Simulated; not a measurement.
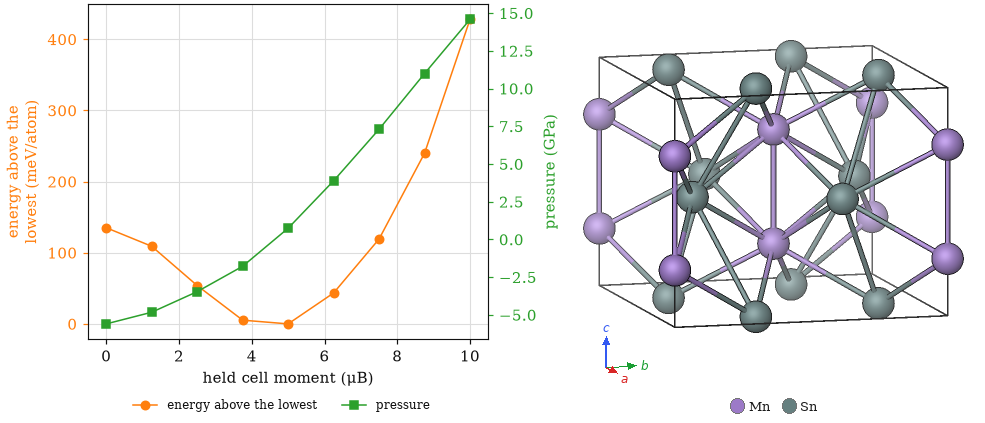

The plot gives the computed energy above the lowest and pressure against held cell moment for MnSn₂, space group I4/mcm (No. 140). The conventional cell is drawn beside the plot.

Cell as given: a = 5.426 Å, b = 5.426 Å, c = 5.426 Å, α = 104.47°, β = 104.47°, γ = 120.01°; 6 atoms.

Computed with an electronic-structure code: fixed-spin-moment curve at fixed atoms: the total collinear moment of the cell is held, energies count from the lowest point of the curve, pressure is positive in compression; plane-wave DFT of a periodic cell. Level: PBE, collinear spin.

cell charge 0 e; exact exchange fraction 0; potentials PAW default; wave cutoff 420 eV; k mesh 8x8x8; k shift none; occupation rule Gaussian; occupation width 0.1 eV.

Q: Where is the energy above the lowest lowest, and are there other minima?

A: The lowest computed point is at held cell moment 5.00 μB (0 meV/atom), in a single well.

Q: Read off the course of the pressure.

A: It rises from −5.6 GPa at held cell moment 0.00 μB to 14.6 GPa at 10.00 μB, and changes sign near 4.6 μB.

Keep in mind: one run started without moments.

Run times: 9 timed runs behind this (PBE single point; inputs of 6 atoms) took 12 to 24 s of wall time each (median 21 s), on one thread of AMD EPYC 9R45 (Zen 5). Launch command: `dft run input.yaml --threads 1 --pin off --max-ram 2560MiB --backend cpu --events-out ev --progress --plain --runs-dir out`. The hosts were shared with other jobs. The program was a development build.
